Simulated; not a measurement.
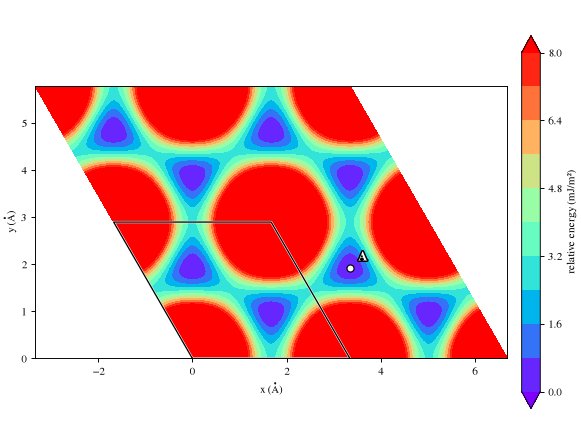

A bilayer of two TaS₂ sheets (1T type), the upper one turned by 180 degrees about the normal (6 atoms in the cell). The upper layer of a bilayer is slid over the lower one; relaxed at each slide: nothing; the origin of the map has S4 above S3; the distance between the facing planes is held at 3.54 Å. Places are given modulo a cell vector. The map is drawn in real space over the plane of the slide. Grid: 6 × 6 points; 7 points were computed and 29 follow by symmetry. Energies: mJ/m², counted from the lowest grid point. At a held distance the lowest stacking need not be the one that binds best once the distance relaxes. Computed with DFT PBE+D3(BJ), scalar-relativistic, plane waves, PAW. Settings: cutoff 420 eV, k-mesh 12×12×1, gaussian smearing 0.1 eV, no spin polarisation.

Drawn: filled contours, the outline of one cell of the 2 × 2 shown, one colour for all values above the top of the scale, the point A. Between grid points the surface is interpolated.

Question: Find the lowest pass out of the well at A.

Answer: The easiest path leads from the well at (2/6, 4/6) of the cell vectors to a well of about the same depth at (4/6, 2/6) of the cell vectors. Its highest point lies about 3 mJ/m² above the bottom of the first well on the interpolated surface, at (0/6, 3/6) of the cell vectors. This is the barrier on the constrained surface; relaxing the other coordinates would change it.

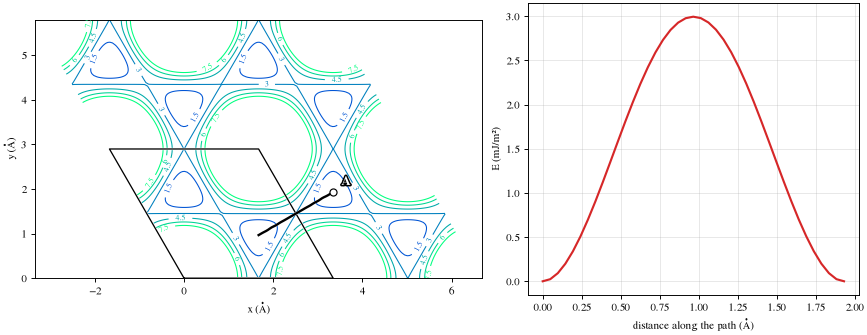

In the figure: contour lines labelled in mJ/m² (none above 7.5), a line along the lowest path, the outline of one cell of the 2 × 2 shown, the energy along the path at the right. Between grid points the surface is interpolated.

A run of the calculation behind this (6 atoms in its input) took 2.4 min (wall time) on one thread of Intel Xeon Platinum 8375C (Ice Lake). Command: `dft run input.yaml --threads 1 --pin off --max-ram 3072MiB --backend cpu --events-out ev --progress --plain --runs-dir out`. The host was shared with other jobs. The program was a development build.
